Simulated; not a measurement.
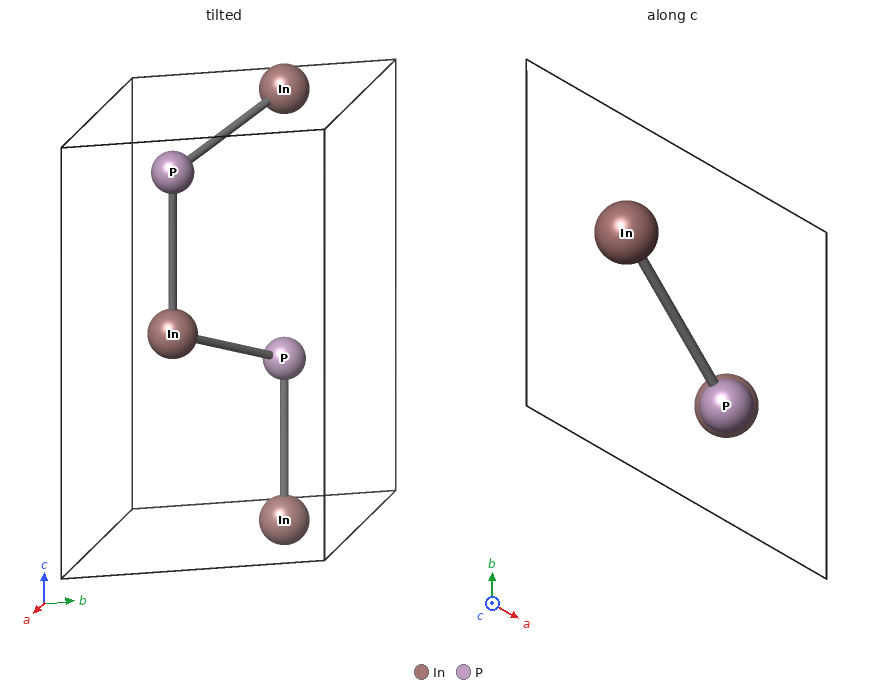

Ball-and-stick drawing of the structure, looking slightly off an axis and along the c axis. The conventional unit cell is outlined; an atom on or near a face, edge or corner is repeated at each equivalent position.

### Read off the composition.

InP. The cell holds 2 In, 2 P, counting shared atoms by their share.

### Identify the Bravais lattice.

Primitive hexagonal.

### Name the space group.

P6_3mc (No. 186), with In on 2b and P on 2b.

### Structure type?

Wurtzite.

### In how many dimensions do the bonds extend?

The bonds build a three-dimensional framework.

The structure comes from a structure listed in the Materials Project. It is drawn as it came out of a relaxation with the program, DFT r2SCAN, scalar-relativistic, plane waves, PAW.

Run time: the r2SCAN cell relaxation behind this (4 atoms in its input) took 16 s of wall time on one thread of Intel Xeon 6975P-C (Granite Rapids), with a peak memory of 0.61 GiB. The host was shared, and the program was a development build.
